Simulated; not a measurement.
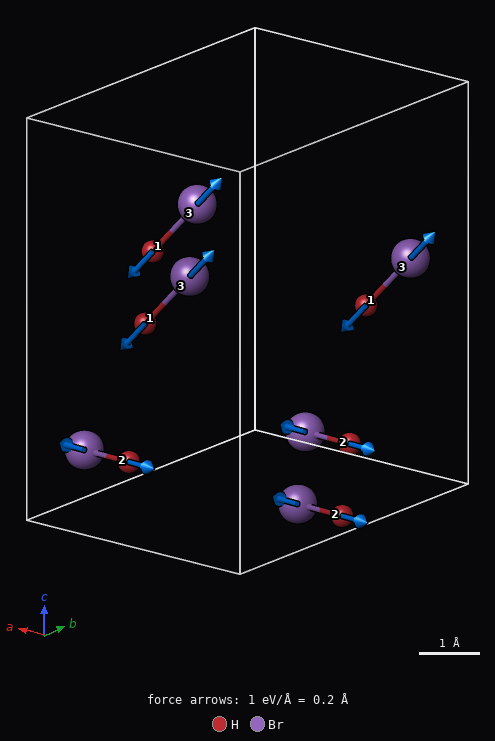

A changed version of a symmetric starting cell of HBr (made from another compound by putting Br in place of F), with the computed forces as blue arrows. Besides, all lengths are scaled by −3.0 % (volume −8.7 %). The picture is a ball-and-stick view of the conventional cell (2 times the calculation's cell), seen from a free direction. Lengths and directions refer to the drawn axes.

The calculation used an electronic-structure code, DFT PBEsol, scalar-relativistic, plane waves, PAW. Set-up: plane-wave cutoff 420 eV; k-point mesh 6 × 6 × 4; occupations gaussian; smearing width 0.02 eV; no spin polarisation.

**Describe the distortion and the response.**

The atoms keep their fractional coordinates. No relaxation follows. The starting cell wasn't computed here and needn't be at equilibrium, so the pressure needn't be due to the change alone. Near-neighbour distances before and after: Br–H 1.356 → 1.316 Å. The space group stays Cmc2_1 (No. 36). The pressure is 5.4 GPa (not all of it need come from the change, since the unchanged cell can be under pressure at this level too). The principal stresses (compression positive) are 13.5 GPa along b, 2.6 GPa along c, 0.2 GPa along a. The largest forces, 3.9 eV/Å, act on H and Br.

The PBEsol single point behind this (4 atoms in its input) took 6.1 s on one thread (processor not recorded). Command: `dft run input.yaml --threads 1 --pin off --max-ram 1331MiB --backend cpu --events-out ev --progress --plain --runs-dir out`. The program was a development build.
